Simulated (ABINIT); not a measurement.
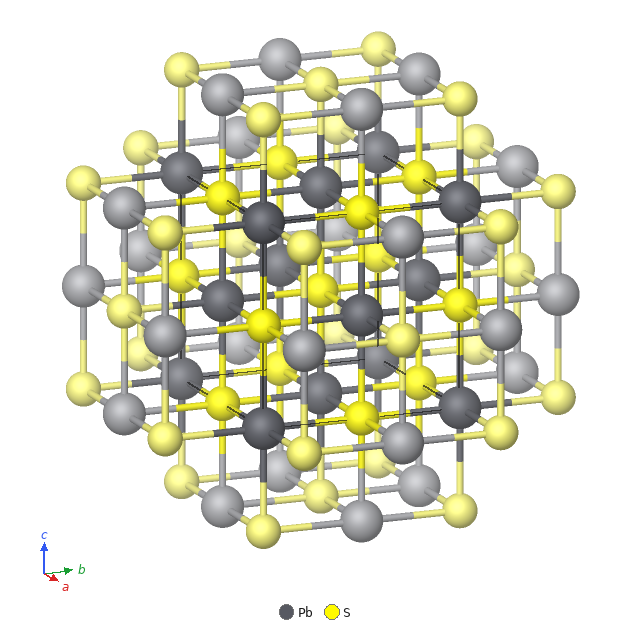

PbS, rock salt (NaCl type), space group Fm-3m (No. 225), a = 5.931 Å, b = 5.931 Å, c = 5.931 Å, α = 90.00°, β = 90.00°, γ = 90.00°. We look at a ball-and-stick model of the crystal slightly off an axis. One conventional unit cell is framed, with atoms on its boundary repeated. Bonded atoms from the next cells complete the picture, in fainter colours. The cell is a measured structure from the Crystallography Open Database.

One fixed geometry was run with a growing share of exact exchange in a hybrid functional. Alike in all runs: ABINIT 10.8.3 (patched build); functional HSE06; potentials SPMS NC PBE v1.0; cutoff 490 eV; k mesh 6 × 6 × 6 on the run's cell of 2 atoms; occupations fermi-dirac, width 0.05 eV; no spin polarisation; no spin-orbit coupling.

| share of exact exchange | gap (eV) |
| --- | --- |
| 0.05 | 0.41 |
| 0.15 | 0.52 |
| 0.25 | ? |
| 0.35 | 0.78 |
| 0.50 | 0.99 |

> Fit a straight line to the gaps given and fill in the missing row.

The line is gap = 0.34 eV + 1.28 eV × share, which gives 0.66 eV at 0.25. The run gave 0.65 eV.

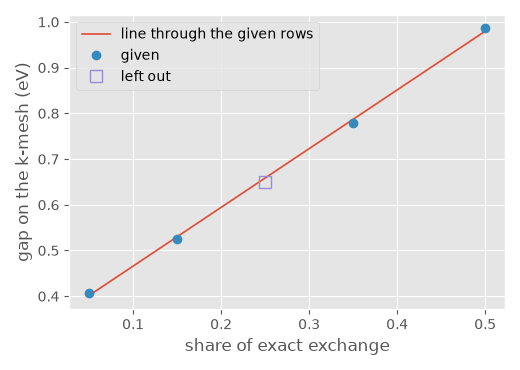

Gap against the share of exact exchange. Gaps are the least found on the k-mesh, which can miss the band edges.

Caveat: exact exchange is summed on a coarse mesh, which widens gaps by tenths of an eV; Libxc's HSE differs a little from that of other programs; spin-orbit coupling is left out, which shifts the gaps of compounds of heavy elements.

Time and hardware: 4 of the runs behind this (HSE06 single point; inputs of 2 atoms) needed 4.5 to 15 min of wall time each, on 4 MPI ranks of Arm Neoverse V1. Launch command: `mpirun --bind-to none -np 4 abinit run.abi > log 2>&1`. The hosts were shared, so the times are rough.
